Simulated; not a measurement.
# Geometry relaxation of Zr₉FeO₂₀ (charge +1) (part 1 of 3)

System: Zr₉FeO₂₀ (defect cell, 30 atoms in the cell, total charge +1).
Method: DFT PBE, scalar-relativistic, plane waves, PAW, spin-polarised.

The structure derives from a Materials Project entry. It belongs to a series of runs on one base structure; here: Fe on a Zr site (a), charge +1, atoms relaxed at the host's cell. Figures and captions count atoms from 1; the log counts them from 0 in places.

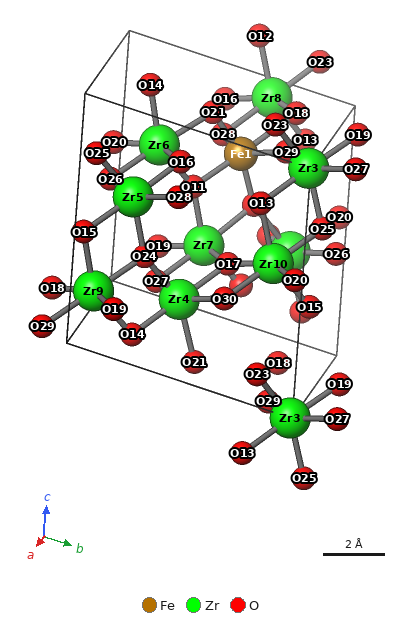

*The structure as given in the input (ball-and-stick view of the cell of the calculation, seen slightly off an axis; bonded neighbours outside the cell are drawn too; atoms are numbered from 1 in the order of the input). An atom can appear more than once, as a periodic image.*

Key numbers:

```csv
quantity,value
outcome,converged
electrons treated,243
free energy,−53536.1192 eV
Fermi energy,7.187 eV
gap on the k-point mesh,1.10 eV
net moment of the cell,3.00 μB
integrated absolute moment,3.33 μB
final volume,437.16 Å³
largest force (length of the vector) at the end,0.011 eV/Å
hardware,"4 threads of Intel Xeon (Sapphire Rapids), 192 GiB of memory available, shared host"
wall time,3.8 min (CPU time 14 min)
peak memory,1.8 GiB
```

The cell is charged and computed with a neutralising background, so its energy and pressure depend on the cell and aren't those of a real crystal. Semilocal DFT without U tends to delocalise the d electrons of such compounds and to underestimate the gap.

The input:
```yaml
crystal:
  lattice:
    - [-2.0155992981, -6.0467978943, -5.3802048056]
    - [6.0467978943, -2.0155992981, 5.3802048056]
    - [-6.0467978943, 2.0155992981, 5.3802048056]
  atoms:
    - { symbol: Fe, position: [0.402177254, 0.5906612897, 0.7857005968], spin: 4.0 }
    - { symbol: Zr, position: [0.2043049898, 0.8006769775, 0.407494826] }
    - { symbol: Zr, position: [-0.0145137992, -0.0114232813, -0.0054110449] }
    - { symbol: Zr, position: [0.5953050678, 0.4037855666, 0.1953744316] }
    - { symbol: Zr, position: [0.8141329029, 0.2097327518, 0.6020899337] }
    - { symbol: Zr, position: [0.5047100955, 0.2524192436, 0.7451431025] }
    - { symbol: Zr, position: [0.294863818, 0.4410407459, 0.3466860126] }
    - { symbol: Zr, position: [0.1113343498, 0.65718508, 0.9573202138] }
    - { symbol: Zr, position: [0.6882462549, 0.0465686438, 0.1448083646] }
    - { symbol: Zr, position: [0.8997904893, 0.8510130151, 0.5501948123] }
    - { symbol: O, position: [0.3955400341, 0.3934252316, 0.5931798319] }
    - { symbol: O, position: [0.1994474784, 0.598200764, 0.2102268472] }
    - { symbol: O, position: [-0.0066772379, 0.7938510357, 0.7975855083] }
    - { symbol: O, position: [0.6001002972, 0.2113538123, 0.9977020087] }
    - { symbol: O, position: [0.8062628931, 1.0048682756, 0.399499821] }
    - { symbol: O, position: [0.8093546756, 0.4018256432, 0.7997774025] }
    - { symbol: O, position: [0.5957443569, 0.6019134546, 0.3973653981] }
    - { symbol: O, position: [0.402663013, 0.8174372767, 0.0169324585] }
    - { symbol: O, position: [-0.009815184, 0.1910430161, 0.1913665206] }
    - { symbol: O, position: [0.2038150745, 0.0022174161, 0.6051376612] }
    - { symbol: O, position: [0.4924778002, 0.471284347, 0.9388817007] }
    - { symbol: O, position: [0.3083481399, 0.6464056194, 0.5740016525] }
    - { symbol: O, position: [0.0999900225, 0.8505496244, 0.1564094557] }
    - { symbol: O, position: [0.6996287307, 0.2570360334, 0.349540096] }
    - { symbol: O, position: [0.8998315585, 0.0514892956, 0.7506663328] }
    - { symbol: O, position: [0.504582075, 0.0511098932, 0.5494981373] }
    - { symbol: O, position: [0.2950174675, 0.245527263, 0.1455367029] }
    - { symbol: O, position: [0.1198335883, 0.4579209285, 0.7525905824] }
    - { symbol: O, position: [0.6755695322, 0.8332550097, 0.9359812306] }
    - { symbol: O, position: [0.8997933952, 0.6500947542, 0.3492912652] }
  host:
    lattice:
      - [-2.0155992981, 2.0155992981, 5.3802048056]
      - [2.0155992981, -2.0155992981, 5.3802048056]
      - [2.0155992981, 2.0155992981, -5.3802048056]
    atoms:
      - { symbol: Zr, position: [0.0, 0.0, 0.0] }
      - { symbol: Zr, position: [0.75, 0.25, 0.5] }
      - { symbol: O, position: [0.7988187034, 0.7988187034, 0.0] }
      - { symbol: O, position: [0.2011812966, 0.2011812966, 0.0] }
      - { symbol: O, position: [0.9511812966, 0.4511812966, 0.5] }
      - { symbol: O, position: [0.5488187034, 0.0488187034, 0.5] }
total_charge: 1
basis:
  ecutwfc: 420
  xc_grid: 2
kpoints:
  mp_grid: { grid: [2, 2, 2], shift: [0.5, 0.5, 0.5] }
hamiltonian:
  xc: pbe
scf:
  occupations: { method: gaussian, width: 0.01 }
output:
  forces: true
  stress: false
  eigenvalues: true
  populations: true
  charged_corrections:
    defect_position: [0.4, 0.6, 0.8]
    epsilon: [[18.1445, 0.0, 0.0], [0.0, 18.1445, 0.0], [0.0, 0.0, 14.8042]]
  write_density: true
  write_potential: true
  elf: true
  volumetric_format: npy
magnetization:
  spin_polarized: true
relax:
  adjacent_minimum: "off"
  f_tol: 0.025
  max_steps: 45
```

Run as:
```bash
dft run input.yaml --threads 4 --pin off --max-ram 10240MiB --backend cpu --events-out ev --progress --plain --runs-dir out
```

What the program printed:
```
Engine: dft, x86_64-unknown-linux-gnu
Pseudopotentials: kind: paw
Pseudopotential: Fe, paw, valence charge 16, recommended cutoff 420 eV (normal), Fe.paw
Pseudopotential: Zr, paw, valence charge 12, recommended cutoff 420 eV (normal), Zr.paw
Pseudopotential: O, paw, valence charge 6, recommended cutoff 420 eV (normal), O.paw
Functional definition: PBE
  parameter kappa = 0.804
  parameter beta = 0.06672455060314922
  exchange = pbe_x(kappa = kappa, mu = beta*pi^2/3)
  correlation = pbe_c(beta = beta)
Crystal: 30 atoms, lattice volume = 437.157 Å³
Basis set: ecut = 420 eV, 8469 PW (Γ), exchange–correlation on 120×120×120 points (8 copies of the dense FFT grid, shifted against one another)
Bands: 154, of which v1, the nominal top of the filled ones, is band 122 counted from 1 (121 counted from 0)
Symmetry: 1 space group operations
Space group: P1 (ITA 1), of the structure as read, at distance tolerance 7.6e-5 Å
Magnetic group: BNS 1.1 (UNI 1), of the structure as read, at distance tolerance 7.6e-5 Å
k-points: 4 of 8 (time reversal used)
Non-local potential: Fe, projectors of the file, l = 0: 3, l = 1: 2, l = 2: 3, l = 3: 1
Non-local potential: Zr, projectors of the file, l = 0: 3, l = 1: 2, l = 2: 2, l = 3: 2
Non-local potential: O, projectors of the file, l = 0: 2, l = 1: 2, l = 2: 1
PAW form: soft (Blöchl's): semilocal exchange-correlation on the pseudo side does not see the compensation charge
PAW one-centre angular grid: Fe, 590 points (default); XC on 64 Gauss nodes
PAW one-centre angular grid: Zr, 590 points (default); XC on 64 Gauss nodes
PAW one-centre angular grid: O, 110 points (default); XC on 64 Gauss nodes
Initial density: superposition of atomic densities (chi_scale 0.1, normalization cell, long waves kept (reshape's long-wave potential 0.07 eV rms))
Starting moments: Σ|m| = 4 μB on 1 of 30 sites
Initial wavefunctions: pseudopotential atomic-orbital guess
Functional: x = pbe(κ = 0.804, μ = 0.2195149727645171), c = pbe(β = 0.06672455060314922)
SCF iter   1: F=—  HF=-53539.611812 eV  |F-HF|=—  |Δ(HF+E_count)|=         —  Δρ=3.67e-2 (↑3.67e-2 ↓2.99e-2)  dr2=2.31e1  dr2_m=4.79e-1  M=3.000 μB ∫|m|=4.390 μB  β_m=0.30  ethr=3.10e-3  ⟨swp⟩=4.0  Hψ=3848  notcnv=0  defer=58
Mixer restart at iter 1: flushing history
preconditioner: auto → Resta (q_TF=auto, 2.474 Å⁻¹)  ε∞=5.6  [insulator: Δε(μ)=0.077 eV  Ē_g=10.567 eV  σ=0.010 eV  W_gap=1.00  n_scr=104 (ndim 8)  ℏωp=22.7 eV  f_vac=0.003  D(μ)=0.00/eV (n_scr^D=0)  ε∞_Penn≈5.6]
spin=Collinear: Resta preconditioning applied to the charge; magnetization (m = ρ↑ − ρ↓) channel mixes plain (no charge-response kernel on spin).
SCF iter   2: F=—  HF=-53536.899738 eV  |F-HF|=—  |Δ(HF+E_count)|=    2.71e0  Δρ=2.60e-2 (↑2.60e-2 ↓2.06e-2)  dr2=1.02e1  dr2_m=2.83e-1  M=3.000 μB ∫|m|=4.104 μB  β_m=0.41  ethr=3.10e-3  ⟨swp⟩=2.0  Hψ=1967  notcnv=0  defer=209
SCF iter   3: F=—  HF=-53535.799545 eV  |F-HF|=—  |Δ(HF+E_count)|=    1.10e0  Δρ=2.23e-2 (↑2.23e-2 ↓1.47e-2)  dr2=6.64e0  dr2_m=2.40e-1  M=3.000 μB ∫|m|=4.342 μB  β_m=0.49  ethr=3.10e-3  ⟨swp⟩=2.0  Hψ=1412  notcnv=0  defer=209
SCF iter   4: F=—  HF=-53535.313957 eV  |F-HF|=—  |Δ(HF+E_count)|=   4.86e-1  Δρ=1.38e-2 (↑1.38e-2 ↓8.60e-3)  dr2=1.98e0  dr2_m=1.98e-1  M=3.000 μB ∫|m|=3.988 μB  β_m=0.49  ethr=2.73e-3  ⟨swp⟩=2.6  Hψ=1902  notcnv=0  defer=218
SCF iter   5: F=—  HF=-53535.233550 eV  |F-HF|=—  |Δ(HF+E_count)|=   8.04e-2  Δρ=9.47e-3 (↑9.47e-3 ↓4.69e-3)  dr2=4.15e-1  dr2_m=1.32e-1  M=3.000 μB ∫|m|=3.965 μB  β_m=0.66  ethr=8.14e-4  ⟨swp⟩=2.5  Hψ=1942  notcnv=0  defer=218
SCF iter   6: F=—  HF=-53535.320245 eV  |F-HF|=—  |Δ(HF+E_count)|=   8.67e-2  Δρ=6.02e-3 (↑6.02e-3 ↓4.62e-3)  dr2=3.46e-1  dr2_m=5.31e-2  M=3.000 μB ∫|m|=3.910 μB  β_m=0.69  ethr=1.71e-4  ⟨swp⟩=3.0  Hψ=1924  notcnv=0  defer=218
SCF iter   7: F=—  HF=-53535.361023 eV  |F-HF|=—  |Δ(HF+E_count)|=         —  Δρ=4.52e-3 (↑4.52e-3 ↓2.49e-3)  dr2=6.54e-2  dr2_m=3.77e-2  M=3.000 μB ∫|m|=3.734 μB  β_m=0.69  ethr=1.42e-4  ⟨swp⟩=2.6  Hψ=2042  notcnv=0  defer=210
Mixer restart at iter 7: flushing history
SCF iter   8: F=—  HF=-53535.360430 eV  |F-HF|=—  |Δ(HF+E_count)|=         —  Δρ=2.39e-3 (↑1.58e-3 ↓2.39e-3)  dr2=4.55e-2  dr2_m=4.06e-3  M=3.000 μB ∫|m|=3.758 μB  β_m=0.69  ethr=2.69e-5  ⟨swp⟩=3.0  Hψ=2376  notcnv=0  defer=210
Mixer restart at iter 8: flushing history
SCF iter   9: F=—  HF=-53535.369183 eV  |F-HF|=—  |Δ(HF+E_count)|=   8.75e-3  Δρ=3.37e-3 (↑3.37e-3 ↓1.09e-3)  dr2=7.49e-2  dr2_m=7.27e-3  M=3.000 μB ∫|m|=3.687 μB  β_m=0.53  ethr=1.87e-5  ⟨swp⟩=3.0  Hψ=2366  notcnv=0  defer=222
SCF iter  10: F=—  HF=-53535.360068 eV  |F-HF|=—  |Δ(HF+E_count)|=   9.11e-3  Δρ=7.46e-4 (↑5.41e-4 ↓7.46e-4)  dr2=6.19e-4  dr2_m=1.48e-3  M=3.000 μB ∫|m|=3.719 μB  β_m=0.71  ethr=1.87e-5  ⟨swp⟩=3.0  Hψ=2269  notcnv=0  defer=222
SCF iter  11: F=—  HF=-53535.360496 eV  |F-HF|=—  |Δ(HF+E_count)|=   4.28e-4  Δρ=3.39e-4 (↑3.39e-4 ↓1.63e-4)  dr2=6.65e-4  dr2_m=8.93e-5  M=3.000 μB ∫|m|=3.706 μB  β_m=0.65  ethr=2.55e-7  ⟨swp⟩=2.0  Hψ=2308  notcnv=0  defer=222
SCF iter  12: F=—  HF=-53535.360499 eV  |F-HF|=—  |Δ(HF+E_count)|=   2.78e-6  Δρ=9.47e-5 (↑9.47e-5 ↓7.74e-5)  dr2=1.15e-4  dr2_m=3.08e-6  M=3.000 μB ∫|m|=3.705 μB  β_m=0.56  ethr=2.55e-7  ⟨swp⟩=2.0  Hψ=2232  notcnv=0  defer=222
SCF iter  13: F=—  HF=-53535.360491 eV  |F-HF|=—  |Δ(HF+E_count)|=   7.53e-6  Δρ=3.18e-5 (↑3.14e-5 ↓3.18e-5)  dr2=1.05e-5  dr2_m=1.63e-6  M=3.000 μB ∫|m|=3.705 μB  β_m=0.70  ethr=4.75e-8  ⟨swp⟩=2.0  Hψ=2052  notcnv=0  defer=222
SCF iter  14: F=-53535.360492 eV  HF=-53535.360501 eV  |F-HF|=8.27e-6  |Δ(HF+E_count)|=   9.24e-6  Δρ=2.80e-5 (↑2.57e-5 ↓2.80e-5)  dr2=1.22e-5  dr2_m=2.85e-7  M=3.000 μB ∫|m|=3.705 μB  ethr=4.32e-9  ⟨swp⟩=16.0  Hψ=10334  notcnv=0
SCF 1 converged in 14 iterations: F = -53535.360492 eV  dr2 = 1.22e-5
  greatest PAW one-centre occupation: 1.001 electrons in one spin orbital (limit 2), on the Fe atom at site 0 (counted from 0), in its partial waves of l = 0
relax step   1: F+E_penalty+E_count = -53535.36049230 eV  Δ(F+E_penalty+E_count) = +0.000e0 eV  max|allowed force component| = 1.646e0 eV/Å  Δτ_max = 0.0000 Å  (14 SCF iters, dr2 threshold 1.56e-5 eV, accepted)
Initial density: handed on by an earlier stage of this run
Starting moments: Σ|m| = 4 μB on 1 of 30 sites; this step starts from the density that it was given
Initial wavefunctions: those handed on with the density
iter 1 solved again at ethr=4.46e-5 eV; its pass at ethr=3.10e-3 eV (dr2=1.08e-1 eV) is discarded
SCF iter   1: F=—  HF=-53535.698030 eV  |F-HF|=—  |Δ(HF+E_count)|=         —  Δρ=7.35e-3 (↑7.35e-3 ↓4.56e-3)  dr2=1.08e-1  dr2_m=8.53e-2  M=3.000 μB ∫|m|=3.529 μB  β_m=0.65  ethr=4.46e-5  ⟨swp⟩=2.0  Hψ=4134  notcnv=0  defer=222
preconditioner: auto → Resta (q_TF=auto, 2.474 Å⁻¹)  ε∞=3.8  [insulator: Δε(μ)=0.532 eV  Ē_g=15.572 eV  σ=0.010 eV  W_gap=1.00  n_scr=104 (ndim 8)  ℏωp=26.2 eV  f_vac=0.140  D(μ)=0.00/eV (n_scr^D=0)  ε∞_Penn≈3.8]
spin=Collinear: Resta preconditioning applied to the charge; magnetization (m = ρ↑ − ρ↓) channel mixes plain (no charge-response kernel on spin).
SCF iter   2: F=—  HF=-53535.710637 eV  |F-HF|=—  |Δ(HF+E_count)|=   1.26e-2  Δρ=2.43e-3 (↑2.43e-3 ↓2.32e-3)  dr2=2.72e-2  dr2_m=1.08e-2  M=3.000 μB ∫|m|=3.515 μB  β_m=0.57  ethr=4.45e-5  ⟨swp⟩=3.0  Hψ=2270  notcnv=0  defer=222
SCF iter   3: F=—  HF=-53535.715413 eV  |F-HF|=—  |Δ(HF+E_count)|=   4.78e-3  Δρ=1.64e-3 (↑1.64e-3 ↓1.19e-3)  dr2=1.46e-2  dr2_m=4.16e-3  M=3.000 μB ∫|m|=3.496 μB  β_m=0.60  ethr=1.12e-5  ⟨swp⟩=3.0  Hψ=2270  notcnv=0  defer=222
SCF iter   4: F=—  HF=-53535.715534 eV  |F-HF|=—  |Δ(HF+E_count)|=   1.21e-4  Δρ=5.95e-4 (↑5.95e-4 ↓5.16e-4)  dr2=4.00e-3  dr2_m=3.99e-4  M=3.000 μB ∫|m|=3.488 μB  β_m=0.55  ethr=5.99e-6  ⟨swp⟩=2.2  Hψ=1991  notcnv=0  defer=222
SCF iter   5: F=—  HF=-53535.715118 eV  |F-HF|=—  |Δ(HF+E_count)|=   4.16e-4  Δρ=2.95e-4 (↑2.32e-4 ↓2.95e-4)  dr2=4.59e-4  dr2_m=1.70e-4  M=3.000 μB ∫|m|=3.483 μB  β_m=0.71  ethr=1.64e-6  ⟨swp⟩=2.0  Hψ=1848  notcnv=0  defer=222
SCF iter   6: F=—  HF=-53535.715275 eV  |F-HF|=—  |Δ(HF+E_count)|=   1.57e-4  Δρ=1.52e-4 (↑1.15e-4 ↓1.52e-4)  dr2=2.44e-4  dr2_m=1.50e-5  M=3.000 μB ∫|m|=3.478 μB  β_m=0.67  ethr=1.89e-7  ⟨swp⟩=2.0  Hψ=1892  notcnv=0  defer=222
SCF iter   7: F=—  HF=-53535.715258 eV  |F-HF|=—  |Δ(HF+E_count)|=   1.68e-5  Δρ=8.05e-5 (↑8.05e-5 ↓5.48e-5)  dr2=5.13e-5  dr2_m=5.16e-6  M=3.000 μB ∫|m|=3.477 μB  β_m=0.63  ethr=1.00e-7  ⟨swp⟩=2.0  Hψ=2232  notcnv=0  defer=222
SCF iter   8: F=—  HF=-53535.715253 eV  |F-HF|=—  |Δ(HF+E_count)|=   5.39e-6  Δρ=3.41e-5 (↑3.41e-5 ↓2.19e-5)  dr2=8.11e-6  dr2_m=4.69e-7  M=3.000 μB ∫|m|=3.476 μB  β_m=0.58  ethr=2.11e-8  ⟨swp⟩=2.0  Hψ=1872  notcnv=0  defer=222
SCF iter   9: F=-53535.715207 eV  HF=-53535.715258 eV  |F-HF|=5.08e-5  |Δ(HF+E_count)|=   5.22e-6  Δρ=7.16e-5 (↑3.58e-5 ↓7.16e-5)  dr2=5.52e-5  dr2_m=1.64e-6  M=3.000 μB ∫|m|=3.477 μB  ethr=3.34e-9  ⟨swp⟩=14.5  Hψ=9918  notcnv=0
SCF 2 converged in 9 iterations: F = -53535.715207 eV  dr2 = 5.52e-5
[... from here on the iterations of each SCF are left out, up to the last one ...]
relax step   2: F+E_penalty+E_count = -53535.71520706 eV  Δ(F+E_penalty+E_count) = -3.547e-1 eV  max|allowed force component| = 1.100e0 eV/Å  Δτ_max = 0.1128 Å  (9 SCF iters, dr2 threshold 1.00e-4 eV, accepted)
[... from here on the SCF iterations and repeated set-up lines of each step are left out, up to the last step ...]
SCF 3 converged in 10 iterations: F = -53535.989363 eV  dr2 = 2.16e-5
relax step   3: F+E_penalty+E_count = -53535.98936349 eV  Δ(F+E_penalty+E_count) = -2.742e-1 eV  max|allowed force component| = 5.025e-1 eV/Å  Δτ_max = 0.1919 Å  (10 SCF iters, dr2 threshold 7.56e-5 eV, accepted)
SCF 4 converged in 9 iterations: F = -53535.985574 eV  dr2 = 2.77e-5
relax step   4: F+E_penalty+E_count = -53535.98557373 eV  Δ(F+E_penalty+E_count) = +3.790e-3 eV  max|allowed force component| = 8.929e-1 eV/Å  Δτ_max = 0.1349 Å  (9 SCF iters, dr2 threshold 5.27e-5 eV, rejected (line search))
SCF 5 converged in 12 iterations: F = -53536.092917 eV  dr2 = 4.17e-8
relax step   5: F+E_penalty+E_count = -53536.09291705 eV  Δ(F+E_penalty+E_count) = -1.036e-1 eV  max|allowed force component| = 2.294e-1 eV/Å  Δτ_max = 0.0660 Å  (12 SCF iters, accepted)
SCF 6 converged in 8 iterations: F = -53536.118131 eV  dr2 = 4.46e-6
relax step   6: F+E_penalty+E_count = -53536.11813119 eV  Δ(F+E_penalty+E_count) = -2.521e-2 eV  max|allowed force component| = 3.966e-2 eV/Å  Δτ_max = 0.0523 Å  (8 SCF iters, dr2 threshold 1.10e-5 eV, accepted)
SCF iter   1: F=—  HF=-53536.118768 eV  |F-HF|=—  |Δ(HF+E_count)|=         —  Δρ=3.67e-4 (↑3.67e-4 ↓2.98e-4)  dr2=9.45e-4  dr2_m=1.17e-4  M=3.000 μB ∫|m|=3.307 μB  β_m=0.65  ethr=5.98e-6  ⟨swp⟩=3.0  Hψ=2201  notcnv=0  defer=216
preconditioner: auto → Resta (q_TF=auto, 2.474 Å⁻¹)  ε∞=3.8  [insulator: Δε(μ)=1.101 eV  Ē_g=15.547 eV  σ=0.010 eV  W_gap=1.00  n_scr=104 (ndim 8)  ℏωp=26.2 eV  f_vac=0.141  D(μ)=0.00/eV (n_scr^D=0)  ε∞_Penn≈3.8]
spin=Collinear: Resta preconditioning applied to the charge; magnetization (m = ρ↑ − ρ↓) channel mixes plain (no charge-response kernel on spin).
SCF iter   2: F=—  HF=-53536.119161 eV  |F-HF|=—  |Δ(HF+E_count)|=   3.93e-4  Δρ=1.63e-4 (↑1.63e-4 ↓1.37e-4)  dr2=2.35e-4  dr2_m=1.92e-5  M=3.000 μB ∫|m|=3.307 μB  β_m=0.58  ethr=3.89e-7  ⟨swp⟩=2.2  Hψ=2060  notcnv=0  defer=216
SCF iter   3: F=—  HF=-53536.119159 eV  |F-HF|=—  |Δ(HF+E_count)|=   1.64e-6  Δρ=1.00e-4 (↑9.17e-5 ↓1.00e-4)  dr2=1.33e-4  dr2_m=5.98e-6  M=3.000 μB ∫|m|=3.307 μB  β_m=0.57  ethr=9.69e-8  ⟨swp⟩=2.0  Hψ=1903  notcnv=0  defer=216
SCF iter   4: F=—  HF=-53536.119148 eV  |F-HF|=—  |Δ(HF+E_count)|=   1.09e-5  Δρ=2.69e-5 (↑2.69e-5 ↓2.58e-5)  dr2=1.08e-5  dr2_m=5.66e-7  M=3.000 μB ∫|m|=3.307 μB  β_m=0.63  ethr=5.49e-8  ⟨swp⟩=2.0  Hψ=1790  notcnv=0  defer=216
SCF iter   5: F=—  HF=-53536.119150 eV  |F-HF|=—  |Δ(HF+E_count)|=   1.42e-6  Δρ=1.66e-5 (↑1.17e-5 ↓1.66e-5)  dr2=3.36e-6  dr2_m=1.48e-7  M=3.000 μB ∫|m|=3.307 μB  β_m=0.64  ethr=4.45e-9  ⟨swp⟩=2.2  Hψ=1809  notcnv=0  defer=216
SCF iter   6: F=—  HF=-53536.119150 eV  |F-HF|=—  |Δ(HF+E_count)|=   5.59e-7  Δρ=7.87e-6 (↑6.62e-6 ↓7.87e-6)  dr2=7.14e-7  dr2_m=6.62e-8  M=3.000 μB ∫|m|=3.307 μB  β_m=0.68  ethr=1.38e-9  ⟨swp⟩=2.0  Hψ=1883  notcnv=0  defer=216
SCF iter   7: F=—  HF=-53536.119150 eV  |F-HF|=—  |Δ(HF+E_count)|=   1.20e-7  Δρ=5.80e-6 (↑5.80e-6 ↓3.66e-6)  dr2=2.61e-7  dr2_m=1.87e-8  M=3.000 μB ∫|m|=3.307 μB  β_m=0.60  ethr=2.94e-10  ⟨swp⟩=2.0  Hψ=2204  notcnv=0  defer=216
SCF iter   8: F=—  HF=-53536.119150 eV  |F-HF|=—  |Δ(HF+E_count)|=   1.64e-8  Δρ=1.89e-6 (↑1.89e-6 ↓1.33e-6)  dr2=3.27e-8  dr2_m=1.79e-9  M=3.000 μB ∫|m|=3.307 μB  β_m=0.61  ethr=1.07e-10  ⟨swp⟩=2.0  Hψ=2195  notcnv=0  defer=216
SCF iter   9: F=—  HF=-53536.119150 eV  |F-HF|=—  |Δ(HF+E_count)|=   1.25e-8  Δρ=6.64e-7 (↑6.64e-7 ↓6.06e-7)  dr2=7.07e-9  dr2_m=1.46e-10  M=3.000 μB ∫|m|=3.307 μB  β_m=0.71  ethr=1.35e-11  ⟨swp⟩=2.0  Hψ=2204  notcnv=0  defer=216
SCF iter  10: F=—  HF=-53536.119150 eV  |F-HF|=—  |Δ(HF+E_count)|=   1.46e-8  Δρ=3.19e-6 (↑1.41e-6 ↓3.19e-6)  dr2=1.05e-7  dr2_m=3.67e-9  M=3.000 μB ∫|m|=3.307 μB  β_m=0.84  ethr=2.91e-12  ⟨swp⟩=2.0  Hψ=1723  notcnv=0  defer=216
SCF iter  11: F=-53536.119150 eV  HF=-53536.119150 eV  |F-HF|=4.73e-10  |Δ(HF+E_count)|=   5.97e-9  Δρ=3.14e-7 (↑1.75e-7 ↓3.14e-7)  dr2=9.87e-10  dr2_m=8.73e-11  M=3.000 μB ∫|m|=3.307 μB  ethr=2.91e-12  ⟨swp⟩=10.4  Hψ=7429  notcnv=0
SCF 7 converged in 11 iterations: F = -53536.119150 eV  dr2 = 9.87e-10
relax step   7: F+E_penalty+E_count = -53536.11915036 eV  Δ(F+E_penalty+E_count) = -1.019e-3 eV  max|allowed force component| = 1.088e-2 eV/Å  Δτ_max = 0.0087 Å  (11 SCF iters, accepted)
```
